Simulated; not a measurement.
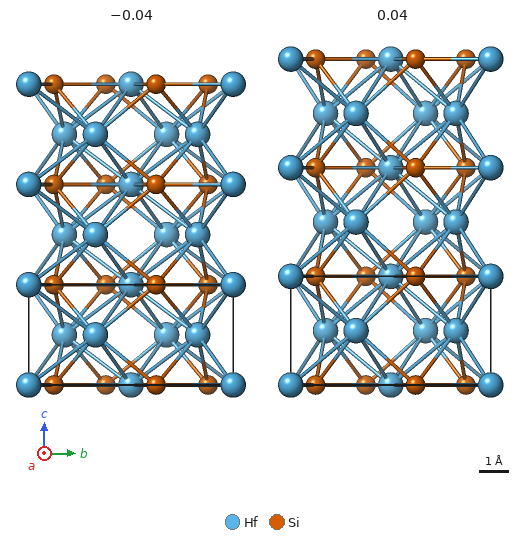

Solid Hf3Si2 (set up in P4/mbm), under uniaxial strain along c (a, b and atoms relaxed), with energies (extrapolated to zero smearing) counted from the relaxed crystal, which is the row at zero. The picture shows the first and the last member. The picture is a ball-and-stick view of the cell of the calculation, repeated 1 × 1 × 3 with one cell outlined, seen along the a axis.

Computed with an electronic-structure code: DFT PBEsol, scalar-relativistic, plane waves, PAW. Set-up: plane-wave cutoff 420 eV; k-point mesh 6 × 6 × 10; occupations gaussian; smearing width 0.1 eV; no spin polarisation; force threshold 0.008 eV/Å.

| strain | energy (meV/atom) | a (Å) | c (Å) |
| --- | --- | --- | --- |
| −0.04 | 14.67 | 7.059 | 3.463 |
| −0.02 | 4.03 | 7.015 | 3.535 |
| 0.0 | 0.00 | 6.976 | 3.607 |
| 0.02 | ? | ? | ? |
| 0.04 | 12.60 | 6.906 | 3.751 |

Question: Fill in the missing row.

Answer: A parabola through three neighbouring rows (−0.02, 0.0, 0.04) gives, with Lagrange weights, (−0.3333)(4.03) + (1.0000)(0.00) + (0.3333)(12.60) = 2.86 meV/atom. The calculation gives 3.23 meV/atom (a = 6.939 Å, c = 3.679 Å). The estimate is 0.37 meV/atom too low. From the first member to the last: Hf–Hf 3.463 → 3.751 Å, Hf–Hf 3.474 → 3.392 Å, Hf–Si 2.799 → 2.733 Å.

The whole series:

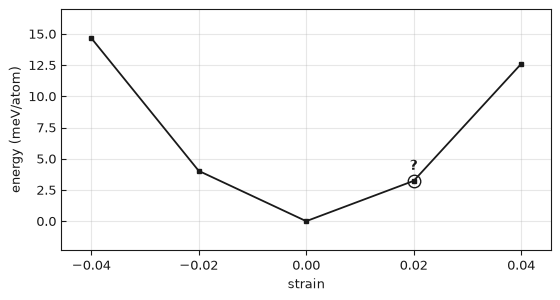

Whether another phase lies lower wasn't checked.

Wall time of the runs with 10 atoms in the input, where recorded: PBEsol single point, 17 s; PBEsol cell relaxation (4 runs), 81 s to 2.1 min each. They ran on 2 threads of Intel Xeon 6975P-C (Granite Rapids). Launch command: `dft run input.yaml --threads 2 --pin off --max-ram 5120MiB --backend cpu --events-out ev --progress --plain --runs-dir out`. This isn't a like-for-like benchmark. The hosts were shared, so the times are rough. The program was a development build.
